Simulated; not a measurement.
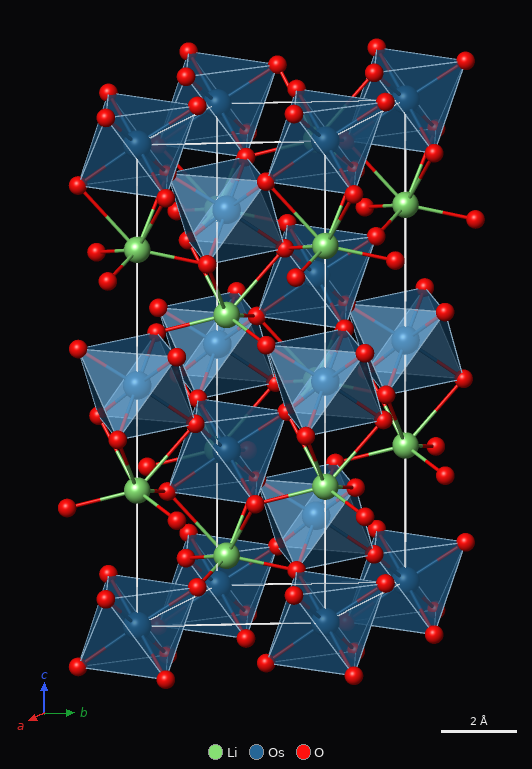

The figure gives a polyhedral picture of the atoms, viewed from a general direction. The conventional unit cell is outlined; an atom on or near a face, edge or corner is repeated at each equivalent position. Some neighbours outside the box are added.

The composition is LiOsO3.

> What is Os bonded to?

Six O in an octahedral arrangement at about 1.9 Å.

> What lies around Li?

Each Li has six O at about 1.9 to 2.4 Å.

> Describe the bonded network.

The bonds build a three-dimensional framework.

> Name the polyhedra and say how they connect.

The polyhedra are OsO6 octahedra; they share corners.

The initial geometry was a structure listed in the Materials Project. Earlier steps of the study may have refined or changed the cell and positions. It was set up as input for a calculation with the program.

The run behind this (10 atoms in its input, 2 SCF iterations) was stopped at its time limit after 8.2 min of wall time on 2 threads of Intel Xeon Platinum 8259CL (Skylake/Cascade Lake). The host was shared, and the program was a development build.
